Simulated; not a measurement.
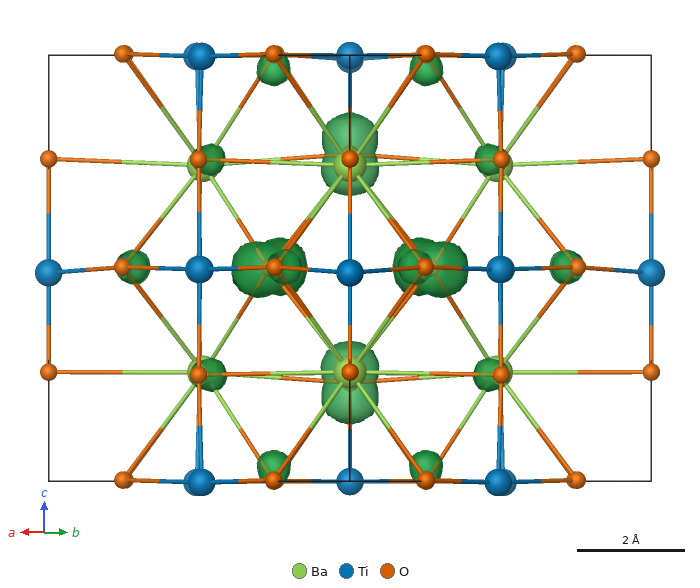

Figure. A titanium vacancy in BaTiO3 (40-site supercell, charge −1 at the neutral defect's positions). Spin density (up less down): green surfaces at +0.08, none at −0.08 e/Å³, in the supercell (defect at the centre) seen along [110].

Host space group Pm-3m; k mesh 2×2×2, Gaussian smearing of 0.05 eV; spin-polarised; the charge is compensated by a uniform background, with no correction for the cell's size. Periodic copies of the defect are only 8.0 Å apart, so its states may overlap. The defect started at one place with small seeded moments; other sites and spin states weren't tried.

These are results of DFT PBE, scalar-relativistic, plane waves, PAW, not measurements.

In a PAW calculation such maps are meaningful between the atoms, not at the nuclei.

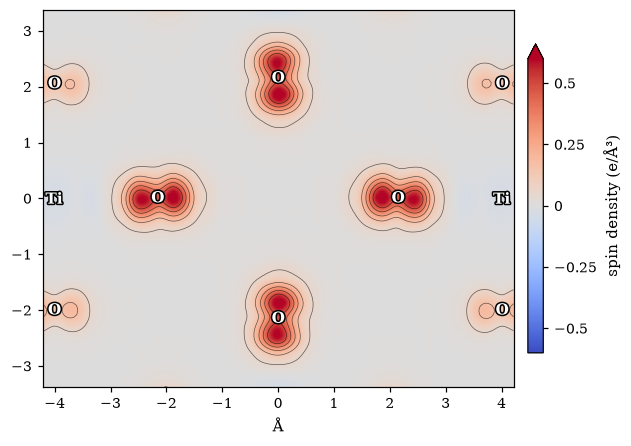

The same field as a map on a plane through the defect site (centre) and two of its neighbours; periodic copies of the defect may show near the edges.

How large is the moment, and where does it sit?

The supercell carries 3.0 μB.
- The unpaired spin is partly localised: about 55 % of it stands above the even share that like atoms far from the site hold, and about 65 % lies on the six atoms within 2.2 Å of the site, out of 39. The largest shares are on six O atoms 2.2 Å from the site (65 % together).
- Shares are sums over atomic cells sized by the Bader volumes.
- Semilocal functionals tend to spread such a state over equivalent atoms; it may sit on fewer of them in truth.
- Semilocal functionals spread out holes in oxides and halides, where they can trap themselves on one or two anions.
- The cell has no gap at its Fermi level, and in so small a cell a shallow state also piles up near the site, so this doesn't show a bound level.

Run times: 2.6 min (charged defect) and 6.6 s (perfect supercell), on 4 threads of Arm Neoverse V2, with other jobs on the host.
